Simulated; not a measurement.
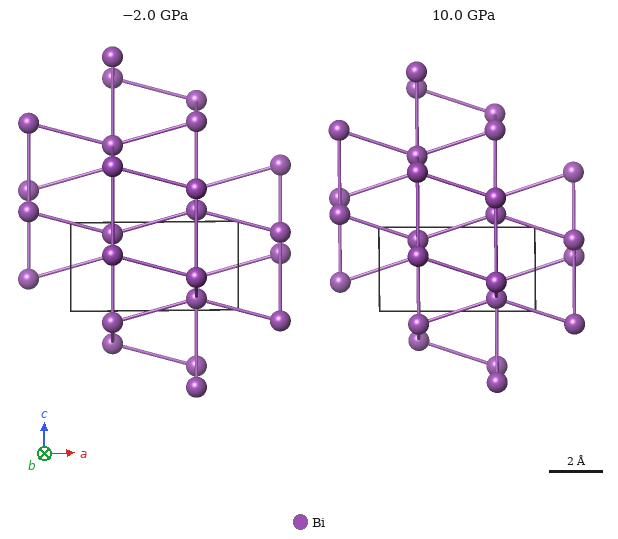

Crystalline Bi (set up in C2/m), relaxed (cell and atoms) at several target pressures. The picture shows the first and the last member. The picture is a ball-and-stick view of the conventional cell (2 times the calculation's cell), repeated 1 × 1 × 2 with one cell outlined, seen along the b axis. Lengths and directions refer to the drawn axes.

Computed with an electronic-structure code: DFT PBEsol, scalar-relativistic, plane waves, PAW. (plane-wave cutoff 420 eV; k-point mesh 10 × 10 × 14 at −2.0 to 5.0, 10 × 10 × 16 at 10.0 GPa; occupations gaussian; smearing width 0.1 eV; no spin polarisation; cell and atoms relaxed; force threshold 0.008 eV/Å)

```json
{"pressure (GPa)": "−2.0", "volume (Å³/atom)": "33.684", "a (Å)": "6.334", "b (Å)": "6.366", "c (Å)": "3.342"}
{"pressure (GPa)": "0.0", "volume (Å³/atom)": "32.379", "a (Å)": "6.251", "b (Å)": "6.282", "c (Å)": "3.299"}
{"pressure (GPa)": "2.0", "volume (Å³/atom)": "?", "a (Å)": "?", "b (Å)": "?", "c (Å)": "?"}
{"pressure (GPa)": "5.0", "volume (Å³/atom)": "30.029", "a (Å)": "6.096", "b (Å)": "6.127", "c (Å)": "3.217"}
{"pressure (GPa)": "10.0", "volume (Å³/atom)": "28.328", "a (Å)": "5.886", "b (Å)": "6.065", "c (Å)": "3.174"}
```

**Estimate the missing row from the others, and compare with the calculation.**

Murnaghan's form V = V₀(1 + B′P/B₀)^(−1/B′), with V₀ = 32.379 Å³ from the row at zero pressure, fits the other rows with B₀ = 55.5 GPa and B′ = 4.32 (largest miss 0.022 Å³). At 2.0 GPa it gives 32.379 × (1 + 4.32 × 2.0/55.5)^(−1/4.32) = 31.313 Å³ per atom. The calculation gives 31.333 Å³/atom (a = 6.182 Å, b = 6.213 Å, c = 3.263 Å). The estimate is 0.020 Å³/atom too low. From the first member to the last: Bi–Bi 3.296 → 3.095 Å, Bi–Bi 3.272 → 3.104 Å, Bi–Bi 3.342 → 3.174 Å.

The whole series:

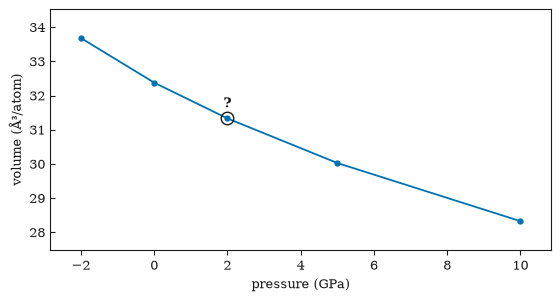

Time and hardware: 5 of the runs behind this (inputs of 2 atoms) took 1.8 to 4.3 min of wall time each (median 2 min), on 1 to 2 threads (processor not recorded). Among them: PBEsol cell relaxation, 4.3 min on 2 threads. The program was a development build.
